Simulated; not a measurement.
Here is a crystal structure:

```
Sr Zn As
1.0
     4.13236    0.00000    0.00000
    -2.06618    3.57873    0.00000
     0.00000    0.00000    7.09870
Sr Zn As
1 2 2
Cartesian
  0.0000 0.0000 0.0000
  2.0662 1.1929 2.6279
  0.0000 2.3858 4.4707
  2.0662 1.1929 5.1803
  0.0000 2.3858 1.9184
```

Characterise the structure given above.

Answer. The structure is one of SrZn$_{2}$As$_{2}$. Its lattice is primitive hexagonal, its space group P-3m1 (No. 164). Type of structure: CaAl₂Si₂ type. The cell has 5 atoms, namely 1 Sr, 2 Zn, 2 As. About every Sr there are six As in a distorted octahedral arrangement at 3.06 Å. The Zn atoms are each bonded to four As in a tetrahedral arrangement at 2.49 to 2.55 Å. Each As atom has four Zn and three Sr (2.49 to 2.55 Å to Zn, 3.06 Å to Sr) around it. With all bonds counted the structure is a three-dimensional framework. Leaving out the bonds to Sr, what remains is ZnAs layers parallel to (001).

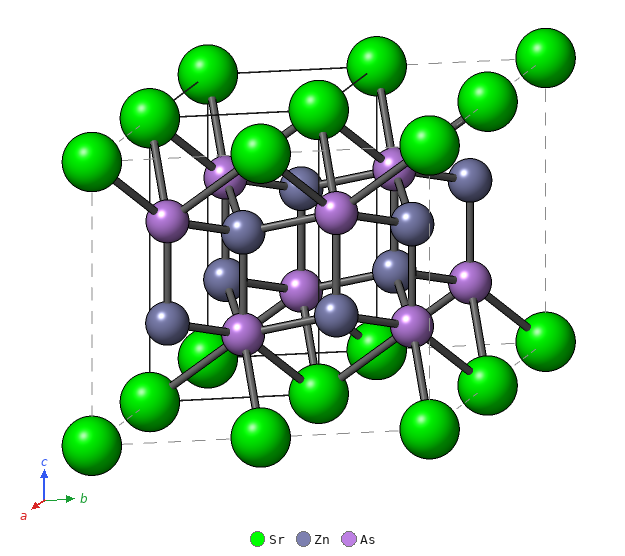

A ball-and-stick rendering, viewed slightly off an axis. A 2×2×1 array of cells is drawn; the conventional unit cell has the solid edges. Colours: strontium green, zinc blue, arsenic purple.

Its origin is a structure listed in the Materials Project. Earlier steps of the study may have refined or changed the cell and positions. An electronic-structure calculation with the program was run on it.

The run behind this (5 atoms in its input) needed 5 min on 2 threads of Arm Neoverse V2, with a peak memory of 3.7 GiB. The command was `dft run input.yaml --threads 2 --pin off --max-ram 5120MiB --backend cpu --events-out ev --progress --plain --runs-dir out`. The host was shared with other jobs. The program was a development build.
